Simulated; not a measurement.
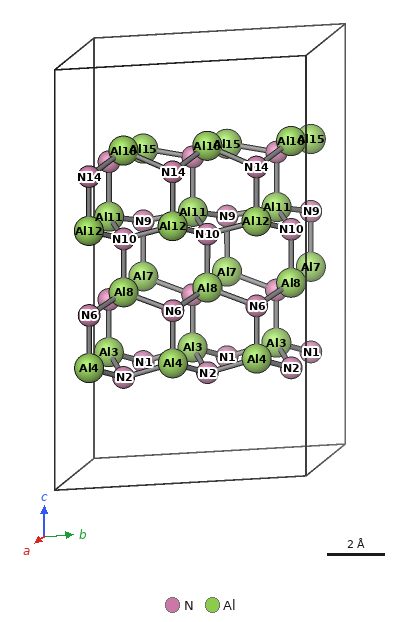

Figure 1. The structure as given in the input (ball-and-stick view of the 1 × 3 repeat of the cell, with the vacuum cut short, seen slightly off an axis; atoms are numbered from 1 in the order of the input). An atom can appear more than once, as a periodic image. Near neighbours in the periodic cell (some may lie outside the picture): N has 3 Al at 1.89 Å; Al has 4 N at 1.84 to 2.01 Å; N has 4 Al at 1.83 to 2.01 Å; Al has 3 N at 1.83 to 1.92 Å.

## Run report: AlN, single-point calculation

System: AlN (slab, 16 atoms in the cell).
Method: DFT, RPBE, plane waves, PAW, no spin polarisation.

The structure derives from an entry of the Crystallography Open Database. Figures and captions count atoms from 1; the log counts them from 0 in places.

The input
```yaml
crystal:
  lattice:
    - [6.2273852928, 0.0, 0.0]
    - [-1.5568463232, 2.6965369313, 0.0]
    - [0.0, 0.0, 23.0632484656]
  atoms:
    - { symbol: "N", position: [0.1666666667, 0.6666666667, 0.3251926983] }
    - { symbol: "N", position: [0.6666666667, 0.6666666667, 0.3251926983] }
    - { symbol: Al, position: [0.3333333333, 0.3333333333, 0.350693167] }
    - { symbol: Al, position: [0.8333333333, 0.3333333333, 0.350693167] }
    - { symbol: "N", position: [0.3333333333, 0.3333333333, 0.4332307432] }
    - { symbol: "N", position: [0.8333333333, 0.3333333333, 0.4332307432] }
    - { symbol: Al, position: [0.1666666667, 0.6666666667, 0.4587312119] }
    - { symbol: Al, position: [0.6666666667, 0.6666666667, 0.4587312119] }
    - { symbol: "N", position: [0.1654821419, 0.665557879, 0.545772368] }
    - { symbol: "N", position: [0.6679124025, 0.6680018694, 0.542454388] }
    - { symbol: Al, position: [0.3390705328, 0.3391494113, 0.5635210303] }
    - { symbol: Al, position: [0.8269276535, 0.3270165377, 0.5655720198] }
    - { symbol: "N", position: [0.3376206406, 0.3377113121, 0.6496504747] }
    - { symbol: "N", position: [0.828404226, 0.328519745, 0.6507845405] }
    - { symbol: Al, position: [0.1650667467, 0.6651685248, 0.6591216849] }
    - { symbol: Al, position: [0.6648945951, 0.6649937012, 0.680941824] }
kpoints:
  mp_grid: { grid: [3, 6, 1] }
hamiltonian:
  xc: rpbe
scf:
  occupations: { method: gaussian, width: 0.05 }
output:
  forces: true
  eigenvalues: true
efield:
  axis: 3
  dipole_correction: true
  ramp_width: 0.04
```

Machine: 2 threads of Intel Xeon (Sapphire Rapids), 32 GiB of memory available, shared host.

Run as:
```bash
dft run input.yaml --threads 2 --pin off --max-ram 5120MiB --backend cpu --events-out ev --progress --plain --runs-dir out
```

Output
```
Engine: dft, x86_64-unknown-linux-gnu
Pseudopotentials: kind: paw
Pseudopotential: N, paw, valence charge 5, recommended cutoff 420 eV (normal), N.paw
Pseudopotential: Al, paw, valence charge 3, recommended cutoff 420 eV (normal), Al.paw
Functional definition: RPBE
  parameter kappa = 0.804
  parameter beta = 0.06672455060314922
  exchange = rpbe_x(kappa = kappa, mu = beta*pi^2/3)
  correlation = pbe_c(beta = beta)
Crystal: 16 atoms, lattice volume = 387.287 Å³
Basis set: ecut = 420 eV, 7585 PW (Γ), exchange–correlation on 90×48×320 points (8 copies of the dense FFT grid, shifted against one another)
Bands: 48, of which v1, the nominal top of the filled ones, is band 32 counted from 1 (31 counted from 0)
Symmetry: 1 space group operations
Space group: P1 (ITA 1), of the structure as read, at distance tolerance 7.3e-5 Å
k-points: 10 of 18 (time reversal used)
Non-local potential: N, projectors of the file, l = 0: 2, l = 1: 2, l = 2: 1
Non-local potential: Al, projectors of the file, l = 0: 2, l = 1: 2, l = 2: 1
PAW form: soft (Blöchl's): semilocal exchange-correlation on the pseudo side does not see the compensation charge
PAW frozen core: N, regenerated for the run's functional, and the local potential with it (the file was generated under x = pbe(κ = 0.804, μ = 0.2195149727645171), c = pbe(β = 0.06672455060314922))
PAW frozen core: Al, regenerated for the run's functional, and the local potential with it (the file was generated under x = pbe(κ = 0.804, μ = 0.2195149727645171), c = pbe(β = 0.06672455060314922))
PAW one-centre angular grid: N, 110 points (default); XC on 64 Gauss nodes
PAW one-centre angular grid: Al, 110 points (default); XC on 64 Gauss nodes
Initial density: superposition of atomic densities (neutral atoms: chi_scale 0, normalization atom), corrected by the library's trained network
Initial wavefunctions: pseudopotential atomic-orbital guess
Functional: x = rpbe, c = pbe(β = 0.06672455060314922)
SCF iter   1: F=—  HF=-7421.789942 eV  |F-HF|=—  |Δ(HF+E_count)|=         —  Δρ=1.22e-2  dr2=9.36e0  ethr=1.77e-3  p=0.297 e·Å  D=1.39e-1 V/Å  ΔV_dip=-3.20 eV  dr2_dipole=6.54e0  V_vac-E_F(+/−)=4.07/7.27 eV  ⟨swp⟩=9.8  Hψ=3056  notcnv=0  defer=53
efield: sawtooth ramp at fractional position 0.9831 (placed from the atoms, in the widest stretch of the axis that holds none; the zero of the levels goes with the place), width 0.0400; the density the first Hamiltonian is built on has a dipole p = 0.297 e·Å; the dipole correction subtracts the counter field D = 1.39e-1 V/Å, which shifts the + side's vacuum level by -3.20 eV against the − side's; the planar-averaged density in the ramp window peaks in size at 6.4e-5 e/Å³
preconditioner: auto → LDOS  [metal: Δε(μ)=0.028 eV  Ē_g=11.785 eV  σ=0.050 eV  W_gap=0.30  n_scr=42 (ndim 8)  ℏωp=15.1 eV  f_vac=0.487  D(μ)=13.55/eV (n_scr^D=116)  β→1.0]
SCF iter   2: F=—  HF=-7421.613815 eV  |F-HF|=—  |Δ(HF+E_count)|=   1.76e-1  Δρ=6.08e-3  dr2=1.44e0  ethr=1.77e-3  p=0.305 e·Å  D=1.42e-1 V/Å  ΔV_dip=-3.29 eV  dr2_dipole=9.82e-1  V_vac-E_F(+/−)=4.15/7.43 eV  ⟨swp⟩=2.7  Hψ=644  notcnv=0  defer=81
SCF iter   3: F=—  HF=-7421.645324 eV  |F-HF|=—  |Δ(HF+E_count)|=   3.15e-2  Δρ=2.80e-3  dr2=1.24e-1  ethr=1.77e-3  p=0.312 e·Å  D=1.46e-1 V/Å  ΔV_dip=-3.36 eV  dr2_dipole=4.59e-2  V_vac-E_F(+/−)=4.16/7.52 eV  ⟨swp⟩=2.2  Hψ=475  notcnv=0  defer=81
SCF iter   4: F=—  HF=-7421.642068 eV  |F-HF|=—  |Δ(HF+E_count)|=   3.26e-3  Δρ=2.25e-3  dr2=9.83e-2  ethr=1.94e-4  p=0.313 e·Å  D=1.46e-1 V/Å  ΔV_dip=-3.37 eV  dr2_dipole=4.55e-2  V_vac-E_F(+/−)=4.15/7.52 eV  ⟨swp⟩=2.6  Hψ=502  notcnv=0  defer=81
SCF iter   5: F=—  HF=-7421.640395 eV  |F-HF|=—  |Δ(HF+E_count)|=   1.67e-3  Δρ=1.94e-3  dr2=6.84e-2  ethr=1.54e-4  p=0.315 e·Å  D=1.47e-1 V/Å  ΔV_dip=-3.40 eV  dr2_dipole=4.00e-2  V_vac-E_F(+/−)=4.14/7.53 eV  ⟨swp⟩=2.0  Hψ=573  notcnv=0  defer=83
SCF iter   6: F=—  HF=-7421.638678 eV  |F-HF|=—  |Δ(HF+E_count)|=   1.72e-3  Δρ=1.54e-3  dr2=5.34e-2  ethr=1.07e-4  p=0.318 e·Å  D=1.49e-1 V/Å  ΔV_dip=-3.43 eV  dr2_dipole=3.23e-2  V_vac-E_F(+/−)=4.13/7.56 eV  ⟨swp⟩=1.5  Hψ=455  notcnv=0  defer=83
SCF iter   7: F=—  HF=-7421.636492 eV  |F-HF|=—  |Δ(HF+E_count)|=   2.19e-3  Δρ=1.19e-3  dr2=3.54e-2  ethr=8.34e-5  p=0.321 e·Å  D=1.50e-1 V/Å  ΔV_dip=-3.46 eV  dr2_dipole=2.40e-2  V_vac-E_F(+/−)=4.11/7.57 eV  ⟨swp⟩=1.4  Hψ=409  notcnv=0  defer=83
SCF iter   8: F=—  HF=-7421.633950 eV  |F-HF|=—  |Δ(HF+E_count)|=   2.54e-3  Δρ=9.42e-4  dr2=2.24e-2  ethr=5.53e-5  p=0.331 e·Å  D=1.54e-1 V/Å  ΔV_dip=-3.56 eV  dr2_dipole=1.47e-2  V_vac-E_F(+/−)=4.01/7.58 eV  ⟨swp⟩=1.4  Hψ=409  notcnv=0  defer=83
SCF iter   9: F=—  HF=-7421.632576 eV  |F-HF|=—  |Δ(HF+E_count)|=   1.37e-3  Δρ=6.59e-4  dr2=1.34e-2  ethr=3.50e-5  p=0.335 e·Å  D=1.57e-1 V/Å  ΔV_dip=-3.61 eV  dr2_dipole=9.30e-3  V_vac-E_F(+/−)=3.97/7.58 eV  ⟨swp⟩=1.4  Hψ=424  notcnv=0  defer=83
SCF iter  10: F=—  HF=-7421.631276 eV  |F-HF|=—  |Δ(HF+E_count)|=   1.30e-3  Δρ=2.89e-4  dr2=5.33e-3  ethr=2.10e-5  p=0.348 e·Å  D=1.63e-1 V/Å  ΔV_dip=-3.75 eV  dr2_dipole=3.85e-3  V_vac-E_F(+/−)=3.83/7.58 eV  ⟨swp⟩=1.6  Hψ=465  notcnv=0  defer=83
SCF iter  11: F=—  HF=-7421.631199 eV  |F-HF|=—  |Δ(HF+E_count)|=   7.64e-5  Δρ=1.57e-4  dr2=1.22e-4  ethr=8.33e-6  p=0.346 e·Å  D=1.62e-1 V/Å  ΔV_dip=-3.73 eV  dr2_dipole=3.99e-5  V_vac-E_F(+/−)=3.85/7.58 eV  ⟨swp⟩=1.6  Hψ=512  notcnv=0  defer=81
SCF iter  12: F=—  HF=-7421.631346 eV  |F-HF|=—  |Δ(HF+E_count)|=   1.47e-4  Δρ=2.95e-4  dr2=5.13e-3  ethr=1.91e-7  p=0.348 e·Å  D=1.63e-1 V/Å  ΔV_dip=-3.75 eV  dr2_dipole=3.70e-3  V_vac-E_F(+/−)=3.83/7.58 eV  ⟨swp⟩=2.7  Hψ=755  notcnv=0  defer=81
SCF iter  13: F=—  HF=-7421.631275 eV  |F-HF|=—  |Δ(HF+E_count)|=   7.08e-5  Δρ=1.58e-4  dr2=1.53e-3  ethr=1.91e-7  p=0.347 e·Å  D=1.62e-1 V/Å  ΔV_dip=-3.74 eV  dr2_dipole=1.10e-3  V_vac-E_F(+/−)=3.83/7.57 eV  ⟨swp⟩=1.4  Hψ=422  notcnv=0  defer=81
SCF iter  14: F=—  HF=-7421.631268 eV  |F-HF|=—  |Δ(HF+E_count)|=   7.55e-6  Δρ=1.32e-4  dr2=1.20e-3  ethr=1.91e-7  p=0.347 e·Å  D=1.62e-1 V/Å  ΔV_dip=-3.74 eV  dr2_dipole=8.61e-4  V_vac-E_F(+/−)=3.84/7.57 eV  ⟨swp⟩=1.3  Hψ=456  notcnv=0  defer=81
SCF iter  15: F=—  HF=-7421.631235 eV  |F-HF|=—  |Δ(HF+E_count)|=   3.28e-5  Δρ=3.90e-5  dr2=1.10e-5  ethr=1.91e-7  p=0.346 e·Å  D=1.62e-1 V/Å  ΔV_dip=-3.72 eV  dr2_dipole=4.57e-6  V_vac-E_F(+/−)=3.85/7.57 eV  ⟨swp⟩=1.0  Hψ=399  notcnv=0  defer=81
SCF iter  16: F=—  HF=-7421.631128 eV  |F-HF|=—  |Δ(HF+E_count)|=   1.07e-4  Δρ=5.64e-5  dr2=2.07e-4  ethr=1.71e-8  p=0.346 e·Å  D=1.62e-1 V/Å  ΔV_dip=-3.73 eV  dr2_dipole=1.47e-4  V_vac-E_F(+/−)=3.84/7.57 eV  ⟨swp⟩=2.4  Hψ=752  notcnv=0  defer=81
SCF iter  17: F=—  HF=-7421.631124 eV  |F-HF|=—  |Δ(HF+E_count)|=   4.53e-6  Δρ=1.53e-5  dr2=1.96e-5  ethr=1.71e-8  p=0.346 e·Å  D=1.62e-1 V/Å  ΔV_dip=-3.73 eV  dr2_dipole=1.30e-5  V_vac-E_F(+/−)=3.84/7.57 eV  ⟨swp⟩=1.4  Hψ=411  notcnv=0  defer=81
SCF iter  18: F=—  HF=-7421.631124 eV  |F-HF|=—  |Δ(HF+E_count)|=   1.91e-7  Δρ=7.25e-6  dr2=2.25e-6  ethr=1.71e-8  p=0.346 e·Å  D=1.62e-1 V/Å  ΔV_dip=-3.73 eV  dr2_dipole=1.39e-6  V_vac-E_F(+/−)=3.85/7.57 eV  ⟨swp⟩=1.5  Hψ=443  notcnv=0  defer=81
SCF iter  19: F=—  HF=-7421.631123 eV  |F-HF|=—  |Δ(HF+E_count)|=   1.37e-7  Δρ=3.10e-6  dr2=1.34e-7  ethr=3.51e-9  p=0.346 e·Å  D=1.62e-1 V/Å  ΔV_dip=-3.73 eV  dr2_dipole=3.63e-8  V_vac-E_F(+/−)=3.85/7.57 eV  ⟨swp⟩=1.8  Hψ=565  notcnv=0  defer=81
SCF iter  20: F=-7421.631124 eV  HF=-7421.631123 eV  |F-HF|=1.08e-7  |Δ(HF+E_count)|=   4.13e-8  Δρ=1.83e-6  dr2=3.97e-8  ethr=1.56e-10  p=0.346 e·Å  D=1.62e-1 V/Å  ΔV_dip=-3.73 eV  dr2_dipole=2.17e-8  V_vac-E_F(+/−)=3.85/7.57 eV  ⟨swp⟩=24.9  Hψ=3776  notcnv=0
SCF 1 converged in 20 iterations: F = -7421.631124 eV  dr2 = 3.97e-8
  greatest PAW one-centre occupation: 0.804 electrons in one spin orbital (limit 2), on the N atom at site 1 (counted from 0), in its partial waves of l = 0
```

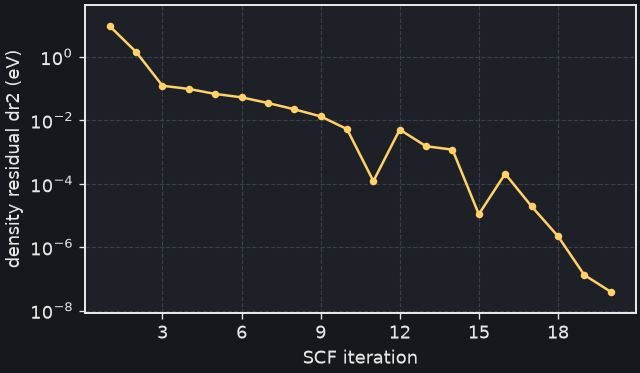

Figure 2. Convergence of the self-consistent field: density residual dr2 against the SCF iteration. The residual falls unevenly and jumps up by a factor of two or more 2 times on the way down.

```
SCF converged after 20 iterations
Free energy (F): -7421.631124 eV
Harris-Foulkes:  -7421.631123 eV  (|F-HF|=1.08e-7)
Internal energy: -7421.610870 eV  (E = F + TS)
E sigma→0 (E₀):  -7421.620997 eV
Entropy (-TS):   -0.020253 eV (-1.266 meV/atom)
Fermi energy:    0.847911 eV
Dipole field:    D = 0.161683 V/Å  (p = 0.346048 e·Å, saw-weighted, corrected)
Work function:   Φ+ = 3.8441 eV   Φ− = 7.5731 eV
Levels:          The Fermi level and band energies are counted from a zero that moves with the ramp; work functions are not
--- Per-component energies (eV) ---
  E_band       = -396.605631
  E_kinetic    = 1263.431542
  E_local      = -29805.352076  (includes V_loc(G=0)·N_el)
  E_nonlocal   = 436.989803
  E_hartree    = 14370.462524
  E_xc         = -811.502222
  E_vxc        = -855.700722  (∫ρ·V_xc dr)
  E_paw        = -4791.519926  (= ΣΔE_a)
  E_vpaw       = -178.461263  (= ΣTr[D̂ρ^β])
  E_aug_tail   = 0.000776  (compensation charges beyond the density's cutoff)
  E_efield     = 0.027975  (sawtooth field / dipole correction)
  E_vefield    = 1.565222  (∫n·V_field dr)
  E_ewald      = 11916.135150
  E_core_change = -0.284416  (= ΣΔE_core)
  E_smearing   = -0.020253  (= −TS)
  E_closure    = -0.000000  (closes the sum)
  Σ components = -7421.631124   (vs F -7421.631124, Δ=0.00e0)
--- Forces (eV/Å), atoms counted from 1 ---
  atom   1  N      0.01661159     0.00955977     1.86374210
  atom   2  N     -0.01874030    -0.01084365     1.85703715
  atom   3  Al    -0.00998680    -0.00572517    -2.97894222
  atom   4  Al     0.00861268     0.00502144    -2.88617647
  atom   5  N     -0.05206225    -0.02994418     2.35299998
  atom   6  N      0.05566338     0.03234834     2.11989857
  atom   7  Al    -0.13456420    -0.07718401    -1.44166844
  atom   8  Al     0.13178930     0.07666346    -1.62107019
  atom   9  N     -0.00534933    -0.00325365     0.03640836
  atom  10  N      0.00939080     0.00474779     0.04958807
  atom  11  Al    -0.00749965    -0.00444227    -0.05741074
  atom  12  Al     0.00825087     0.00473568    -0.02877316
  atom  13  N     -0.00335920    -0.00109891     0.19085529
  atom  14  N      0.02062820     0.01100843     0.11307061
  atom  15  Al    -0.00770258    -0.00539591     0.07354175
  atom  16  Al    -0.01168307    -0.00620262     0.35677618
  max |Σ_I F_I| component: 1.23e-4 eV/Å
--- Band table (eV; the first three rows and the last of 10) ---
  k-point 0: bands = ["-17.3530", "-16.2451", "-15.5878", "-15.1274", "-14.9382", "-13.6676", "-12.3827", "-11.1991", "-8.0646", "-7.4922", "-7.2390", "-5.9406", "-5.3541", "-4.8623", "-4.4946", "-3.7941", "-3.7428", "-3.6557", "-3.2871", "-3.2576", "-3.1995", "-2.8733", "-2.8574", "-2.1621", "-2.0575", "-1.2986", "-1.2955", "-0.3298", "0.2166", "0.2459", "0.6955", "0.9867", "0.9867", "1.8682", "3.1162", "3.1771", "3.9753", "4.1682", "4.5258", "4.9736", "5.3933", "6.0319", "6.5234", "6.5864", "7.3290", "7.6417", "8.0777", "8.3081"]
  k-point 1: bands = ["-17.0332", "-15.9901", "-15.6218", "-15.1101", "-14.6737", "-13.6775", "-12.1242", "-11.2046", "-7.5969", "-7.1064", "-6.8770", "-5.8208", "-5.4954", "-5.2003", "-4.9216", "-4.5450", "-4.4116", "-3.9424", "-3.6783", "-3.5368", "-3.3728", "-3.1015", "-3.0524", "-2.9297", "-2.4151", "-1.8399", "-1.5377", "-0.5239", "-0.2149", "0.2290", "0.4502", "0.7762", "0.8405", "2.1382", "3.8498", "4.0924", "4.5822", "4.7260", "5.1044", "5.5373", "6.1864", "6.4690", "6.7967", "6.9908", "7.2369", "7.4836", "7.6858", "7.7747"]
  k-point 2: bands = ["-16.2485", "-15.6491", "-15.3757", "-15.0959", "-14.0532", "-13.6731", "-11.5367", "-11.2046", "-7.5662", "-7.1441", "-6.9758", "-6.6301", "-5.8885", "-5.6620", "-5.1738", "-4.9334", "-4.7744", "-4.4440", "-4.1049", "-3.8306", "-3.5921", "-3.4273", "-3.3530", "-3.0433", "-2.9154", "-1.9654", "-1.8450", "-1.7064", "-0.5239", "0.3926", "0.6380", "0.8399", "0.9710", "2.1623", "3.6488", "4.0919", "4.4144", "4.7377", "5.1047", "5.2336", "6.1397", "6.3299", "6.8549", "6.9456", "7.2063", "7.3700", "7.5471", "7.8699"]
  k-point 9: bands = ["-17.0332", "-15.9901", "-15.6218", "-15.1101", "-14.6737", "-13.6775", "-12.1242", "-11.2046", "-7.5969", "-7.1064", "-6.8770", "-5.8208", "-5.4954", "-5.2004", "-4.9216", "-4.5450", "-4.4117", "-3.9425", "-3.6781", "-3.5367", "-3.3729", "-3.1014", "-3.0524", "-2.9296", "-2.4152", "-1.8400", "-1.5377", "-0.5239", "-0.2149", "0.2290", "0.4502", "0.7762", "0.8405", "2.1382", "3.8498", "4.0925", "4.5823", "4.7260", "5.1045", "5.5372", "6.1864", "6.4690", "6.7967", "6.9907", "7.2368", "7.4834", "7.6857", "7.7750"]
```

Results in brief

| quantity | value |
| --- | --- |
| outcome | converged |
| electrons treated | 64 |
| free energy | −7421.6311 eV |
| Fermi energy | 0.848 eV |
| gap on the k-point mesh | none (metallic) |
| largest force (length of the vector) | 2.979 eV/Å |
| wall time | 9.8 s (CPU time 19 s) |
| peak memory | 0.67 GiB |

Remarks

Settings noted for this run: kpoints.mp_grid.grid set to [3, 6, 1] (from [5, 9, 1]); hamiltonian.xc set to rpbe (from pbesol); basis.ecutwfc removed. These settings are looser than, or depart from, a standard set-up, so the numbers are not reference values for this system.
